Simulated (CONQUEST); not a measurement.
**A series of single points on GaN**

System: GaN (F-43m, 4 atoms in the cell).
Method: Kohn-Sham DFT of a periodic cell, PBEsol, PseudoDojo NC PBEsol, no spin polarisation (CONQUEST 1.3).

The 7 runs differ only in the geometry, by an even scaling of the cell at fixed fractional positions. The structure derives from a Materials Project entry.

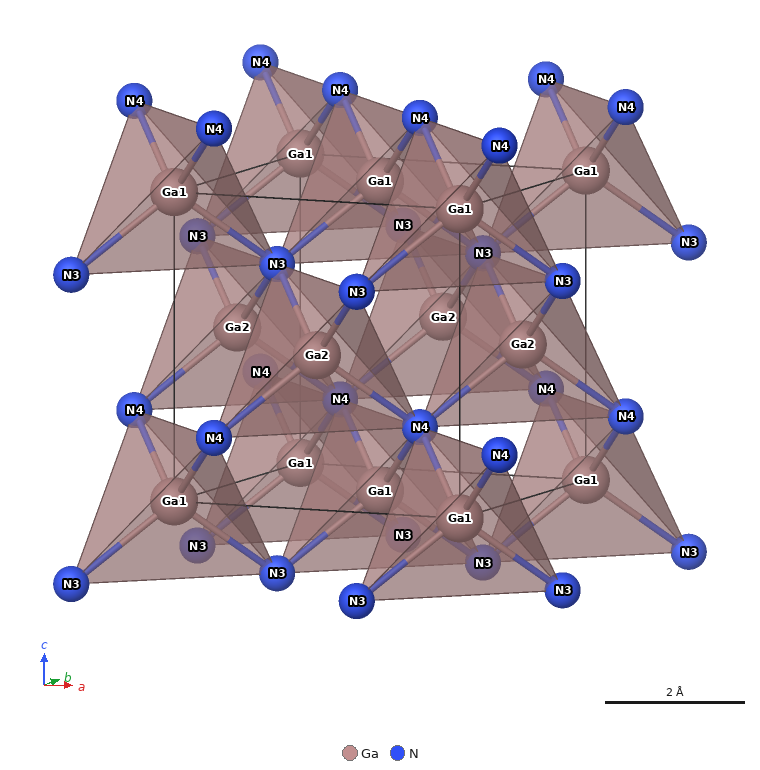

Figure 1. The structure of run 4 (polyhedral view of the cell 2 times as large as that of the calculation, set on its symmetry axes, seen slightly off an axis; polyhedra are completed across the faces of the cell; atoms are numbered from 1 in the order of the input).

## Input of run 4
```
IO.Title GaN
IO.Coordinates coords.dat
IO.FractionalAtomicCoords T
IO.Iprint 2
IO.Iprint_init 1
General.NumberOfSpecies 2
General.PseudopotentialType hamann
AtomMove.TypeOfRun static
AtomMove.FullStress T
Grid.PointsAlongX 36
Grid.PointsAlongY 36
Grid.PointsAlongZ 48
DM.SolutionMethod diagon
Diag.MPMesh T
Diag.GammaCentred T
Diag.MPMeshX 8
Diag.MPMeshY 8
Diag.MPMeshZ 6
Diag.kT 0.00183747
minE.SCTolerance 1e-6
SC.MaxIters 100
IO.AtomChargeOutput T
%block ChemicalSpeciesLabel
1 69.720 Ga
2 14.010 N
%endblock
```

Command:
```bash
OMP_NUM_THREADS=1 Conquest
```

Lattice vectors (Å) and fractional positions of run 4:
```
   3.186931    0.000000    0.000000
   0.000000    3.186931    0.000000
   0.000000    0.000000    4.507001
Ga  0.000000  0.000000  0.000000
Ga  0.500000  0.500000  0.500000
N   0.000000  0.500000  0.750000
N   0.500000  0.000000  0.250000
```

Run 3 has the same physical settings and fractional positions; its lattice vectors (Å) are:
```
   3.165542    0.000000    0.000000
   0.000000    3.165542    0.000000
   0.000000    0.000000    4.476752
```

## Results, with one run withheld

| run | volume per atom (Å³) | free energy per atom, from the lowest run given (meV) | pressure (GPa) | gap on the mesh (eV) |
| --- | --- | --- | --- | --- |
| 1 | 10.757 | 40.12 | 16.51 | 2.23 |
| 2 | 10.986 | 19.93 | 11.65 | 2.08 |
| 3 | 11.215 | ? | ? | ? |
| 4 | 11.444 | 1.00 | 2.46 | 1.79 |
| 5 | 11.673 | 0.00 | −1.13 | 1.66 |
| 6 | 11.902 | 3.78 | −4.11 | 1.52 |
| 7 | 12.131 | 11.99 | −7.65 | 1.39 |

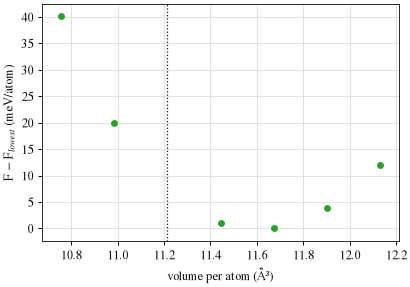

Figure 2. Free energy per atom of the runs given; the dotted line marks run 3.

Estimate the energy of run 3 from the others.

A cubic polynomial in V^(−2/3) (the Birch–Murnaghan form), fitted to the 6 runs given, misses them by at most 0.12 meV per atom. With x = V^(−2/3) − 0.19668 Å⁻², it reads F = 0.58862 + 1152 x + 3.8885e+05 x² + 2.1638e+06 x³ (meV per atom). At run 3 it gives 7.28 meV per atom, and the run itself gives 7.15. The slope of the fit gives a pressure −dF/dV of 6.59 GPa there, and the run prints 6.10 GPa. The two needn't agree exactly: the fit is approximate, and the printed stress carries an error of its own. The fit has its minimum at 11.597 Å³ per atom, where V d²F/dV² gives 177 GPa: the bulk modulus at this level, since symmetry fixes the shape and the positions. The gap on the mesh goes, without turning, from 2.23 eV in run 1 to 1.39 eV in run 7; run 3 has 1.94 eV. These are gaps of this functional on this mesh, which can miss the band edges; they aren't the measured gap.

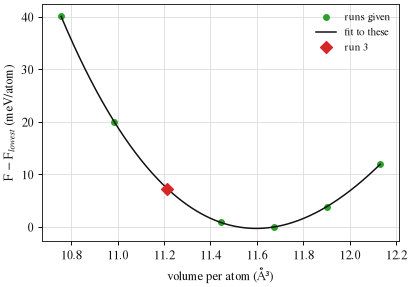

Figure 3. The fit and the withheld run.

## Some lines of the output (run 3)
```
[...]
      Using Fermi-Dirac smearing
          DFT Total Energy                 :      -173.187806303413851 Ha
          DFT Total Energy                 :      -173.375349434964335 Ha
          DFT Total Energy                 :      -173.416705537332888 Ha
          DFT Total Energy                 :      -173.416918599564639 Ha
          DFT Total Energy                 :      -173.416924133965210 Ha
          DFT Total Energy                 :      -173.416924143249588 Ha
          DFT Total Energy                 :      -173.416924143824104 Ha
      |* DFT total energy        =      -173.416924143824104 Ha
    force: Average pressure:      6.09901549 GPa
```

Notes: With a small basis of atomic orbitals these values can differ much from converged plane-wave results.

Run times: 7 timed runs behind this (PBEsol equation of state) took 1.8 to 2.2 min of wall time each (median 2.1 min), on one thread of Intel Xeon 6975P-C (Granite Rapids). The hosts were shared with other jobs.
